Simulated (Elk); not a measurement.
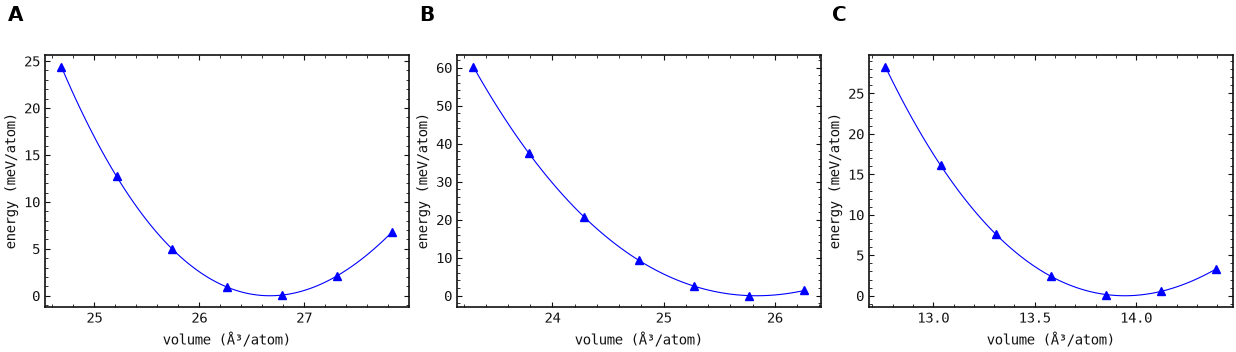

Each panel shows the energy against volume for one of these solids: CaF₂, Fm-3m (No. 225); MgTe, Fm-3m (No. 225); ScTe, P6_3/mmc (No. 194).

How it was computed, with Elk 11.2.3 (patched build): all-electron LAPW DFT, no spin polarisation; energies at scaled volumes of the given cell, shape and fractions fixed, counted from the fit's minimum, third-order Birch-Murnaghan fit. Level: PBE.

Question: Match the panels to the solids.

Answer: A is MgTe (energy from 0.07 meV/atom to 24.38 meV/atom, V0 26.67 Å³/atom, B0 46.1 GPa); B is ScTe (energy from 0.04 meV/atom to 60.18 meV/atom, V0 25.84 Å³/atom, B0 63.9 GPa); C is CaF₂ (energy from 0.15 meV/atom to 28.27 meV/atom, V0 13.94 Å³/atom, B0 77.3 GPa).

For ScTe, limits of the calculation: shape and atomic fractions are frozen while scaling, which makes layered, chain and framework solids too stiff.

Wall time of the runs: PBE single point (2 atoms), 2.8 min; PBE equation of state (2 runs, 3 to 4 atoms), 3 to 15 min each. They ran on 4 threads of various AMD EPYC and Arm Neoverse processors. Each time covers all that its run computed. The hosts were shared with other jobs, which can slow a run.
